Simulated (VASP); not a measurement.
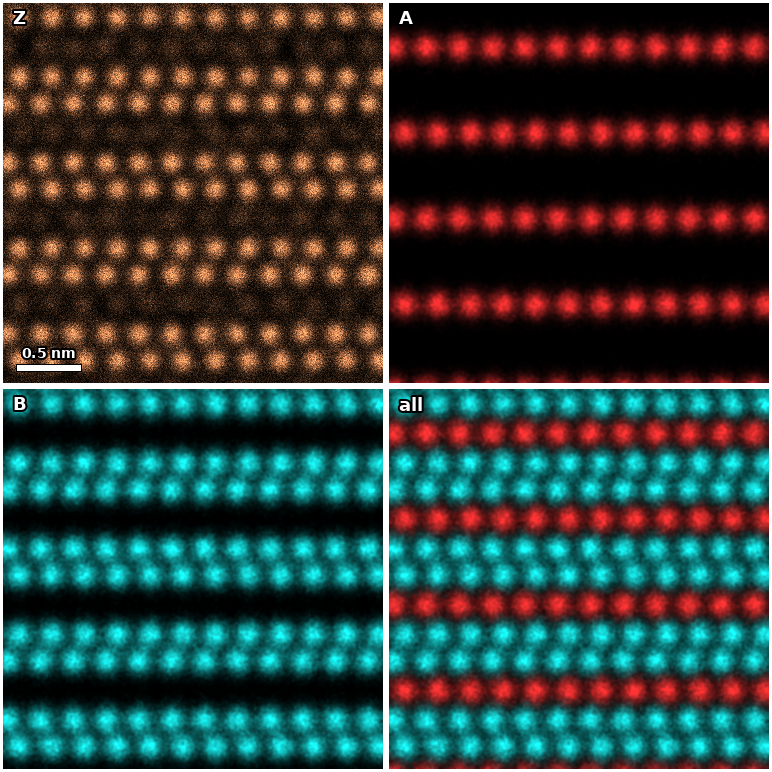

MgZn2 (P6_3/mmc, No. 194) along [100]. Panel Z: The image is simulated as a sum over atoms of Z^1.7, blurred by a 1.25 Å probe (no channelling). The probe carries 15 % of its weight in a tail 2.5 times as wide. Shot noise and the speckle of an amorphous layer were added. The other panels are simulated element maps (the number of atoms of one element along the beam, blurred by 1.6 Å, with counting noise; each on its own scale, no channelling); the last overlays them. Structure used: a cell listed in the Materials Project, as set up for an electronic-structure calculation.

```cif
data_structure
_symmetry_space_group_name_H-M 'P6_3/mmc'
_symmetry_Int_Tables_number 194
_cell_length_a 2.9868
_cell_length_b 2.9868
_cell_length_c 13.5265
_cell_angle_alpha 90.000
_cell_angle_beta 90.000
_cell_angle_gamma 120.000
_cell_volume 104.50
loop_
_atom_site_label
_atom_site_type_symbol
_atom_site_symmetry_multiplicity
_atom_site_Wyckoff_symbol
_atom_site_fract_x
_atom_site_fract_y
_atom_site_fract_z
_atom_site_occupancy
Zn1 Zn 4 f 0.66667 0.33333 0.57701 1
Mg1 Mg 2 d 0.33333 0.66667 0.75000 1
```

Which element does each lettered map show?

Answer. A: Mg, B: Zn. The projected cell (2.59 × 13.53 Å, 90°) holds 6 columns: 4 of Zn and 2 of Mg. No column is shared by two of the mapped elements.

Timing: the PBE single point behind this (6 atoms in its input) took 2.9 min of wall time on one MPI rank of Intel Xeon Platinum 8175M (Skylake/Cascade Lake). Launch command: `mpirun -np 1 vasp_std > vasp.out`. The host was shared, so the time is rough.
